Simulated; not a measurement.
Start from this file.

```
CELL_PARAMETERS angstrom
-3.09412 0.00000 0.00000
-1.54706 -2.67959 0.00000
0.00000 0.00000 16.12934
ATOMIC_POSITIONS crystal
Si 0.66667 0.66667 0.24504
Si 0.33333 0.33333 0.55904
Si 0.00000 0.00000 0.71608
Si 0.00000 0.00000 0.40208
C 0.66667 0.66667 0.75496
C 0.33333 0.33333 0.44096
C 0.00000 0.00000 0.59836
C 0.00000 0.00000 0.28436
```

### What does this file describe?

Composition: SiC. One cell contains 4 Si, 4 C, 8 atoms in all. By contacts within bonding range, the coordination numbers are Si 3 to 4 (mean 3.8) and C 3 to 4 (mean 3.8). The contacts within bonding distance build SiC layers parallel to (001).

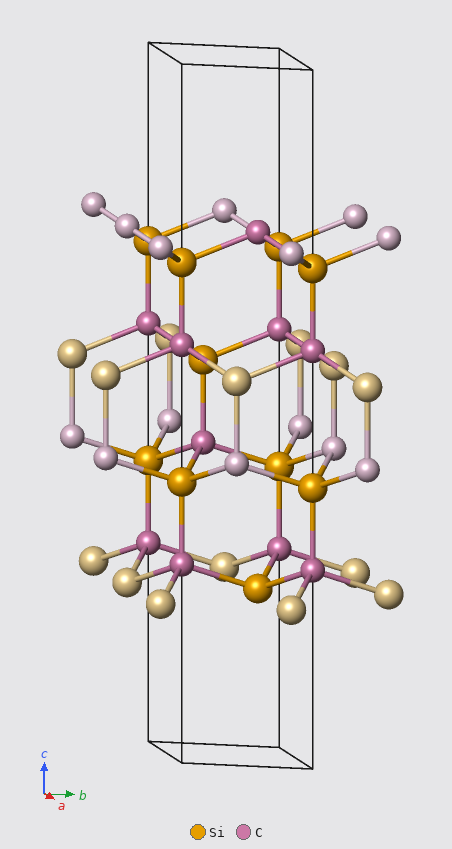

Ball-and-stick representation of a periodic structure, projected slightly off an axis. The simulation cell is drawn as a box. Bonds that leave the box are completed with the atoms at their other ends, in fainter colours.

Origin of the cell: a structure listed in the Materials Project. The crystal was then opened or pressed together across a cut. It was run through an electronic-structure code as a DFT input.

At this level of theory the run's own cell isn't at rest (forces up to 2.9 eV/Å), so its distances can differ from those at equilibrium, the more so the softer the solid.

Cost: the PBE single point behind this (8 atoms in its input) took 11 s on 2 threads of Arm Neoverse V2, with a peak memory of 0.38 GiB. Command: `dft run input.yaml --threads 2 --pin off --max-ram 5120MiB --backend cpu --events-out ev --progress --plain --runs-dir out`. The host was shared, and the program was a development build.
